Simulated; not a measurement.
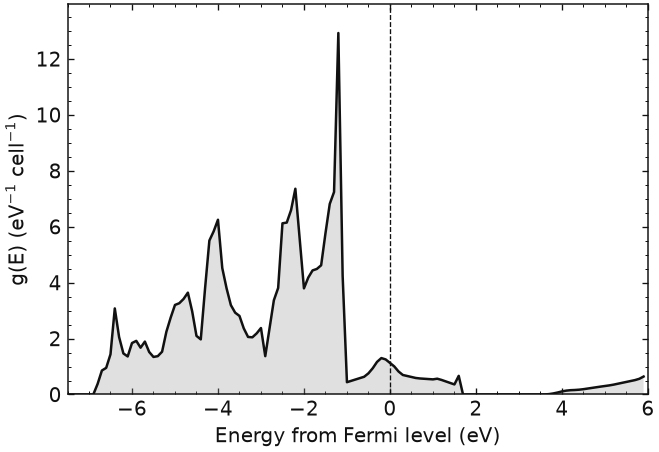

Density of states. Energies are counted from the Fermi level.

This input was run:

```yaml
crystal:
  lattice:
    - [3.747011, 0.0, 0.0]
    - [0.0, 3.747011, 0.0]
    - [0.0, 0.0, 3.607305]
  atoms:
    - { symbol: Cu, position: [0.0, 0.0, 0.0] }
    - { symbol: F, position: [0.0, 0.5, 0.0] }
    - { symbol: F, position: [0.5, 0.0, 0.0] }
kpoints:
  mp_grid: { grid: [7, 7, 7] }
scf:
  occupations: { method: fermi_dirac, width: 0.05 }
hamiltonian:
  xc: pbesol
  pseudopotentials: { kind: all_electron, lapw: { basis_error: 0.002 } }
  hubbard:
    sites: [{ species: Cu, l: d, u_eff: 4 }]
    double_counting: fll
    projectors: ortho-atomic
output:
  forces: true
  stress: true
  eigenvalues: true
  dos: { projected: false, de: 0.1, e_range: [-10, 6] }
```

System: CuF2, space group P4/mmm, 3 atoms in the cell.

Level of theory: PBEsol, Cu d U = 4 eV, all-electron LAPW, no spin polarisation, no spin-orbit coupling, 7×7×7 k mesh in the self-consistent step, Fermi-Dirac smearing of 0.05 eV.

> What is the density of states at the Fermi level?

It is a metal. The density of states at the Fermi level is about 1.1 per eV and cell (mean within 0.25 eV), or 0.37 per atom.

The density of states comes from the program's own step for it, whose mesh and broadening can differ from those of the self-consistent step. U is the effective U less J, on atomic orbitals that reach past the spheres. An odd number of electrons without spin polarisation forces a metal; a magnetic or distorted state may lie lower. The run has no spin polarisation, though such a crystal can be magnetic. The cell comes from a database of computed structures, and whether it is the stable form of this composition wasn't checked.

Run time: the run behind this (3 atoms in its input) took 13 s (wall time) on 2 threads of Arm Neoverse V2, with a peak memory of 0.49 GiB. Launch command: `dft run input.yaml --threads 2 --pin off --max-ram 8192MiB --backend cpu --events-out ev --progress --plain --runs-dir out`. The host was shared, so the time is rough. The program was a development build.
